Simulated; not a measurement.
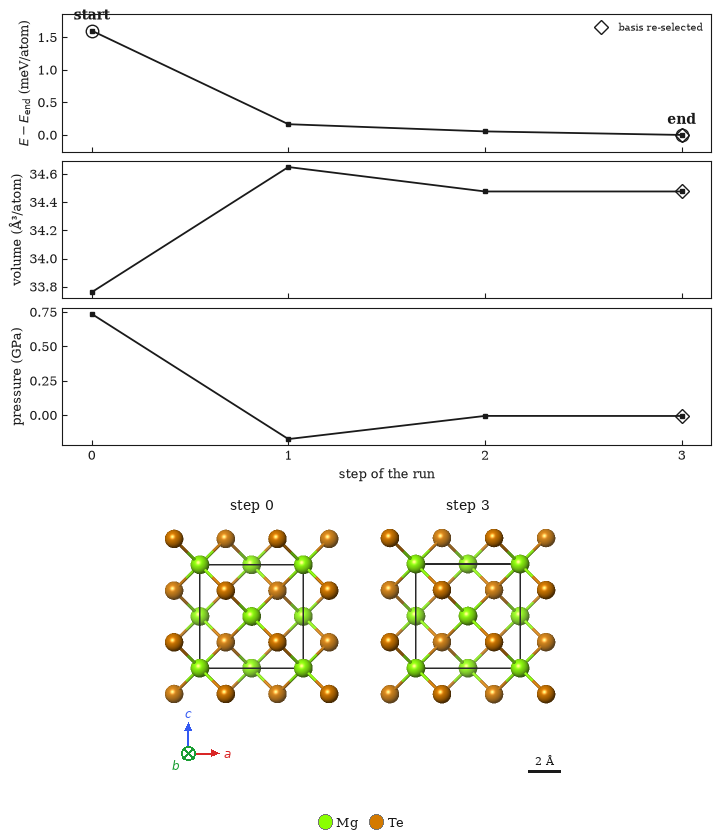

First and last geometry of a relaxation of crystalline MgTe (set up in F-43m), with the history of the run. A ball-and-stick model of the conventional cell (4 times the calculation's cell), seen along the b axis. Lengths and directions refer to the drawn axes.

Theory: DFT PBE, scalar-relativistic, plane waves, PAW.

Input file:
```yaml
crystal:
  lattice:
    - [0.0, 3.23199892, 3.23199892]
    - [3.23199892, 0.0, 3.23199892]
    - [3.23199892, 3.23199892, 0.0]
  atoms:
    - { symbol: Mg, position: [0.0, 0.0, 0.0] }
    - { symbol: Te, position: [0.75, 0.75, 0.75] }
basis:
  ecutwfc: 420
kpoints:
  mp_grid: { grid: [8, 8, 8] }
hamiltonian:
  xc: pbe
scf:
  occupations: { method: gaussian, width: 0.02 }
output:
  forces: true
  stress: true
  eigenvalues: true
  write_density: true
  write_potential: true
  elf: true
  volumetric_format: npy
relax:
  adjacent_minimum: "off"
  f_tol: 0.01
  max_steps: 80
  cell: { stress_tol: 0.05 }
```

Launched with:
```bash
dft run input.yaml --threads 1 --pin off --max-ram 2048MiB --backend cpu --events-out ev --progress --plain --runs-dir out
```

Question: Read the history and describe the run.

Answer: It converged. No atom moves by more than 0.005 Å relative to the cell. Cell: a = b = c 6.464 → 6.509 Å (+0.7 %). Volume +2.1 %. Some distances before and after: Mg1–Te2 2.799 → 2.819 Å. The space group stays F-43m (No. 216). After 2 accepted moves (3 points after the start) the energy has fallen by 1.6 meV per atom. All forces vanish by symmetry, so only the cell relaxes. The pressure goes from 0.74 to −0.01 GPa. At 1 point the geometry stayed and the basis and grid were re-selected for the new cell (energy shift of 0.1 meV per atom at most each time).

Timing: the PBE cell relaxation behind this (2 atoms in its input) took 20 s of wall time on one thread of Intel Xeon Platinum 8488C (Sapphire Rapids), with a peak memory of 0.41 GiB. The host was shared with other jobs. The program was a development build.
